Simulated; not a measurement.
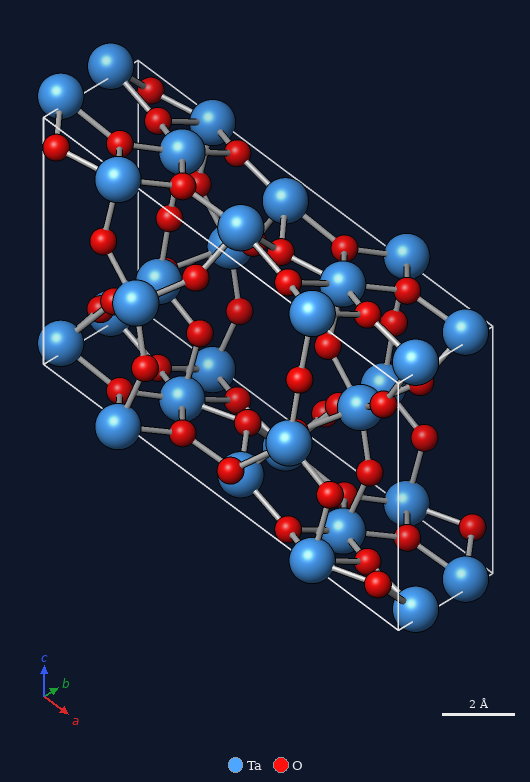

*The structure as given in the input (ball-and-stick view of the cell 2 times as large as that of the calculation, set on its symmetry axes, seen slightly off an axis). An atom can appear more than once, as a periodic image.*

# Ta2O5: band-structure calculation (part 1 of 2)

The run: band-structure calculation of Ta2O5 (21 atoms in the cell). Method and program: DFT PBEsol, scalar-relativistic, plane waves, PAW, no spin polarisation.

The structure derives from a Materials Project entry.

The input:
```yaml
crystal:
  lattice:
    - [6.3151465609, -3.4802509327, 0.0102412705]
    - [6.3151465609, 3.4802509327, 0.0102412705]
    - [-3.7642991319, 0.0, 6.0673382276]
  atoms:
    - { symbol: Ta, position: [0.7784290889, 0.2503117924, 0.984454029] }
    - { symbol: Ta, position: [0.7900286866, 0.7900286866, 0.025518957] }
    - { symbol: Ta, position: [0.2503117924, 0.7784290889, 0.984454029] }
    - { symbol: Ta, position: [0.7399920769, 0.7399920769, 0.4717408525] }
    - { symbol: Ta, position: [0.3080739184, 0.3080739184, 0.5727900898] }
    - { symbol: Ta, position: [0.2427871346, 0.2427871346, 0.9785806289] }
    - { symbol: O, position: [0.9641038257, 0.9641038257, 0.0835610106] }
    - { symbol: O, position: [0.831684076, 0.831684076, 0.3208065675] }
    - { symbol: O, position: [0.6319671217, 0.0933919772, 0.6501834111] }
    - { symbol: O, position: [0.8740280766, 0.454346765, 0.9657693899] }
    - { symbol: O, position: [0.5661478607, 0.1626322695, 0.0298882044] }
    - { symbol: O, position: [0.7140019185, 0.7140019185, 0.7070535692] }
    - { symbol: O, position: [0.8181789705, 0.4282221764, 0.2882464082] }
    - { symbol: O, position: [0.472891958, 0.472891958, 0.8623634568] }
    - { symbol: O, position: [0.278415757, 0.278415757, 0.2851183276] }
    - { symbol: O, position: [0.454346765, 0.8740280766, 0.9657693899] }
    - { symbol: O, position: [0.1626322695, 0.5661478607, 0.0298882044] }
    - { symbol: O, position: [0.4282221764, 0.8181789705, 0.2882464082] }
    - { symbol: O, position: [0.0933919772, 0.6319671217, 0.6501834111] }
    - { symbol: O, position: [0.1927605504, 0.1927605504, 0.6588486532] }
    - { symbol: O, position: [0.0577506188, 0.0577506188, 0.8758706216] }
basis:
  ecutwfc: 420
kpoints:
  mp_grid: { grid: [4, 4, 4] }
  band_path:
    path:
      - [[0.0, 0.0, 0.0], [-0.35494116, 0.35494116, 0.0]]
      - [[0.35494116, 0.64505884, 0.0], [0.5, 0.5, 0.0], [0.0, 0.0, 0.0], [0.5, 0.5, -0.5], [0.25733319, 0.74266681, -0.5]]
      - [[-0.25733319, 0.25733319, -0.5], [0.0, 0.0, -0.5], [0.0, 0.0, 0.0]]
      - [[0.0, 0.5, -0.5], [0.0, 0.0, 0.0], [0.0, 0.5, 0.0]]
    npoints: 10
hamiltonian:
  xc: pbesol
scf:
  occupations: { method: gaussian, width: 0.02 }
  n_extra_bands: 52
output:
  forces: true
  stress: true
  eigenvalues: true
  populations: true
  dos: { projected: true, de: 0.02, nscf_kmesh: { grid: [6, 6, 6] } }
  bader: false
```

Run as:
```bash
dft run input.yaml --threads 4 --pin off --max-ram 10240MiB --backend cpu --events-out ev --progress --plain --runs-dir out
```

Log:
```
scf.n_extra_bands = 52 over 84 filled bands (N_el = 168.0): the run solves 136 bands
Engine: dft, x86_64-unknown-linux-gnu
Pseudopotentials: kind: paw
Pseudopotential: Ta, paw, valence charge 13, recommended cutoff 420 eV (normal), Ta.paw
Pseudopotential: O, paw, valence charge 6, recommended cutoff 420 eV (normal), O.paw
Functional definition: PBEsol
  exchange = pbesol_x
  correlation = pbesol_c
Crystal: 21 atoms, lattice volume = 266.968 Å³
Basis set: ecut = 420 eV, 5215 PW (Γ), exchange–correlation on 100×100×96 points (8 copies of the dense FFT grid, shifted against one another)
Bands: 136, of which v1, the nominal top of the filled ones, is band 84 counted from 1 (83 counted from 0)
Symmetry: 2 space group operations
Space group: Cm (ITA 8), of the structure as read, at distance tolerance 6.4e-5 Å
k-points: 24 of 64 (time reversal used)
Non-local potential: Ta, projectors of the file, l = 0: 3, l = 1: 2, l = 2: 2, l = 3: 1
Non-local potential: O, projectors of the file, l = 0: 2, l = 1: 2, l = 2: 1
PAW form: soft (Blöchl's): semilocal exchange-correlation on the pseudo side does not see the compensation charge
PAW frozen core: Ta, regenerated for the run's functional, and the local potential with it (the file was generated under x = pbe(κ = 0.804, μ = 0.2195149727645171), c = pbe(β = 0.06672455060314922))
PAW frozen core: O, regenerated for the run's functional, and the local potential with it (the file was generated under x = pbe(κ = 0.804, μ = 0.2195149727645171), c = pbe(β = 0.06672455060314922))
PAW one-centre angular grid: Ta, 590 points (default); XC on 64 Gauss nodes
PAW one-centre angular grid: O, 110 points (default); XC on 64 Gauss nodes
Initial density: superposition of atomic densities (neutral atoms: chi_scale 0, normalization atom), corrected by the library's trained network
Initial wavefunctions: pseudopotential atomic-orbital guess
Functional: x = pbesol(κ = 0.804, μ = 0.12345679012345678), c = pbesol(β = 0.046)
SCF iter   1: F=—  HF=-67273.296295 eV  |F-HF|=—  |Δ(HF+E_count)|=         —  Δρ=1.95e-2  dr2=9.33e-1  ethr=1.77e-3  ⟨swp⟩=6.0  Hψ=13074  notcnv=0  defer=899
preconditioner: auto → Resta (q_TF=auto, 2.526 Å⁻¹)  ε∞=3.6  [insulator: Δε(μ)=2.936 eV  Ē_g=15.471 eV  σ=0.020 eV  W_gap=1.00  n_scr=64 (ndim 8)  ℏωp=24.9 eV  f_vac=0.147  D(μ)=0.00/eV (n_scr^D=0)  ε∞_Penn≈3.6]
SCF iter   2: F=—  HF=-67273.118315 eV  |F-HF|=—  |Δ(HF+E_count)|=   1.78e-1  Δρ=7.24e-3  dr2=1.02e-1  ethr=5.56e-4  ⟨swp⟩=2.5  Hψ=4866  notcnv=0  defer=1103
SCF iter   3: F=—  HF=-67273.096556 eV  |F-HF|=—  |Δ(HF+E_count)|=   2.18e-2  Δρ=1.94e-3  dr2=6.40e-3  ethr=6.09e-5  ⟨swp⟩=2.0  Hψ=3615  notcnv=0  defer=1103
SCF iter   4: F=—  HF=-67273.097328 eV  |F-HF|=—  |Δ(HF+E_count)|=   7.72e-4  Δρ=9.39e-4  dr2=2.05e-3  ethr=3.81e-6  ⟨swp⟩=2.0  Hψ=3627  notcnv=0  defer=1103
SCF iter   5: F=—  HF=-67273.097066 eV  |F-HF|=—  |Δ(HF+E_count)|=   2.62e-4  Δρ=2.09e-4  dr2=1.30e-4  ethr=1.22e-6  ⟨swp⟩=2.0  Hψ=3441  notcnv=0  defer=1103
SCF iter   6: F=—  HF=-67273.097109 eV  |F-HF|=—  |Δ(HF+E_count)|=   4.22e-5  Δρ=1.02e-4  dr2=2.85e-5  ethr=7.73e-8  ⟨swp⟩=2.0  Hψ=3493  notcnv=0  defer=1103
SCF iter   7: F=—  HF=-67273.096824 eV  |F-HF|=—  |Δ(HF+E_count)|=   2.85e-4  Δρ=5.57e-5  dr2=8.53e-6  ethr=1.70e-8  ⟨swp⟩=2.0  Hψ=4146  notcnv=0  defer=1103
SCF iter   8: F=—  HF=-67273.096825 eV  |F-HF|=—  |Δ(HF+E_count)|=   1.44e-6  Δρ=1.82e-5  dr2=1.13e-6  ethr=5.08e-9  ⟨swp⟩=2.0  Hψ=3561  notcnv=0  defer=1103
SCF iter   9: F=—  HF=-67273.096827 eV  |F-HF|=—  |Δ(HF+E_count)|=   1.64e-6  Δρ=1.43e-5  dr2=5.19e-7  ethr=6.75e-10  ⟨swp⟩=2.0  Hψ=3579  notcnv=0  defer=1103
SCF iter  10: F=-67273.096827 eV  HF=-67273.096827 eV  |F-HF|=4.27e-8  |Δ(HF+E_count)|=   9.49e-9  Δρ=5.32e-6  dr2=9.17e-8  ethr=5.95e-11  ⟨swp⟩=11.3  Hψ=19728  notcnv=0
SCF 1 converged in 10 iterations: F = -67273.096827 eV  dr2 = 9.17e-8
  greatest PAW one-centre occupation: 1.000 electrons in one spin orbital (limit 2), on the Ta atom at site 4 (counted from 0), in its partial waves of l = 0
```

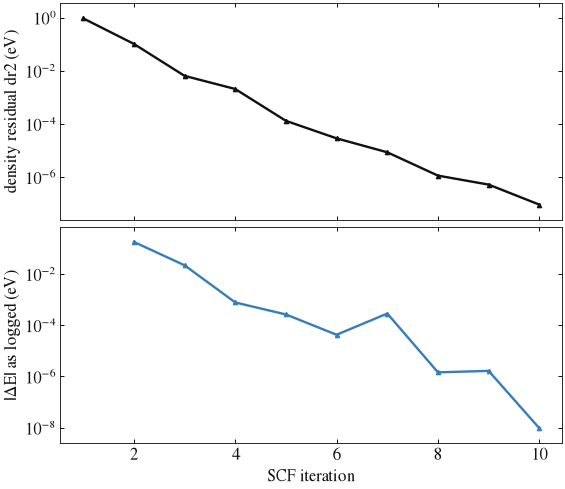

*Convergence of the self-consistent field: density residual dr2 and size of the energy change against the SCF iteration.*

The residual falls at every step.

```
NSCF: frozen V_eff on 94 k-points
NSCF: frozen V_eff on 68 k-points
SCF converged after 10 iterations
Free energy (F): -67273.096827 eV
Harris-Foulkes:  -67273.096827 eV  (|F-HF|=4.27e-8)
Internal energy: -67273.096827 eV  (E = F + TS)
E sigma→0 (E₀):  -67273.096827 eV
Fermi energy:    9.378374 eV
--- Per-component energies (eV) ---
  E_band       = -1471.172283
  E_kinetic    = 4802.273908
  E_local      = -13262.869012  (includes V_loc(G=0)·N_el)
  E_nonlocal   = 826.849927
  E_hartree    = 5003.176217
  E_xc         = -2386.793452
  E_vxc        = -2614.555799  (∫ρ·V_xc dr)
  E_paw        = -51922.729539  (= ΣΔE_a)
  E_vpaw       = -1229.249800  (= ΣTr[D̂ρ^β])
  E_aug_tail   = 0.037794  (compensation charges beyond the density's cutoff)
  E_ewald      = -10334.853868
  E_core_change = 1.811197  (= ΣΔE_core)
  E_smearing   = -0.000000  (= −TS)
  E_closure    = -0.000000  (closes the sum)
  Σ components = -67273.096827   (vs F -67273.096827, Δ=0.00e0)
--- Forces (eV/Å), atoms counted from 1 ---
  atom   1  Ta    -0.00013097     0.00061847     0.00095036
  atom   2  Ta     0.00049593    -0.00000000     0.00140022
  atom   3  Ta    -0.00013097    -0.00061847     0.00095036
  atom   4  Ta    -0.00083032     0.00000000    -0.00039975
  atom   5  Ta     0.00125750    -0.00000000    -0.00127803
  atom   6  Ta    -0.00015792     0.00000000     0.00014583
  atom   7  O     -0.00036748    -0.00000000    -0.00113587
  atom   8  O      0.00089801     0.00000000     0.00076455
  atom   9  O     -0.00062733     0.00024609    -0.00036713
  atom  10  O     -0.00006765    -0.00112395     0.00000519
  atom  11  O     -0.00002636     0.00003908    -0.00051678
  atom  12  O      0.00057864    -0.00000000    -0.00108000
  atom  13  O      0.00038622     0.00005062     0.00066282
  atom  14  O     -0.00040066     0.00000000    -0.00040383
  atom  15  O     -0.00037200     0.00000000     0.00107110
  atom  16  O     -0.00006765     0.00112395     0.00000519
  atom  17  O     -0.00002636    -0.00003908    -0.00051678
  atom  18  O      0.00038622    -0.00005062     0.00066282
  atom  19  O     -0.00062733    -0.00024609    -0.00036713
  atom  20  O     -0.00113413    -0.00000000    -0.00006731
  atom  21  O      0.00108382     0.00000000    -0.00046441
  max |Σ_I F_I| component: 1.19e-4 eV/Å
--- Stress (GPa, compression-positive) ---
       -0.007105       0.000000       0.000666
        0.000000      -0.010774      -0.000000
        0.000666      -0.000000      -0.008975
  P = ⅓ Tr σ = -0.0090 GPa (-0.090 kbar)
--- Band table (eV; the first three rows and the last of 24) ---
  k-point 0: bands = ["-59.6936", "-59.6778", "-59.6716", "-59.6016", "-59.4023", "-59.2911", "-26.5833", "-26.3892", "-26.3807", "-26.3677", "-26.3228", "-26.2700", "-26.2369", "-26.2200", "-26.1713", "-26.1693", "-26.1271", "-26.1025", "-26.0707", "-25.9473", "-25.9392", "-25.9216", "-25.8827", "-25.8377", "-10.8802", "-9.7037", "-9.5307", "-9.3262", "-9.2067", "-9.1398", "-8.9396", "-8.7554", "-8.7116", "-8.4265", "-8.3337", "-8.2102", "-8.0821", "-7.9414", "-7.4339", "1.8016", "1.8057", "2.1670", "2.3038", "2.3893", "2.6160", "2.6608", "2.7980", "2.9089", "3.1794", "3.2042", "3.3901", "3.5195", "3.8498", "3.9736", "4.4880", "4.5924", "4.7165", "4.7483", "4.9571", "5.1600", "5.1755", "5.2668", "5.4312", "5.5372", "5.6193", "5.7448", "5.9055", "6.0013", "6.1212", "6.2250", "6.2976", "6.4118", "6.4634", "6.5258", "6.6607", "6.8019", "6.9903", "7.0042", "7.0637", "7.1555", "7.3040", "7.3695", "7.5231", "7.7242", "11.1273", "11.3105", "11.6818", "11.7409", "12.0045", "12.0627", "12.2968", "12.3169", "12.5898", "12.6270", "13.0474", "13.1096", "13.5798", "13.8747", "14.0175", "14.0207", "14.2306", "14.2832", "14.5054", "14.6689", "15.0088", "15.2885", "16.0244", "16.3024", "16.5609", "16.6108", "16.8703", "17.0278", "17.8292", "18.4391", "18.5843", "18.6560", "18.7843", "19.0471", "19.2008", "19.5415", "19.6849", "19.8859", "20.1500", "20.4055", "20.9901", "21.0059", "21.3858", "21.7798", "22.3513", "22.7927", "22.9625", "23.4663", "23.4801", "23.6693", "23.7314", "23.9779"]
```

The PBEsol single point behind this (21 atoms in its input) took 4.9 min of wall time on 4 threads of Intel Xeon at 2.5 GHz (Skylake/Cascade Lake), with a peak memory of 2.5 GiB. The host was shared, and the program was a development build.
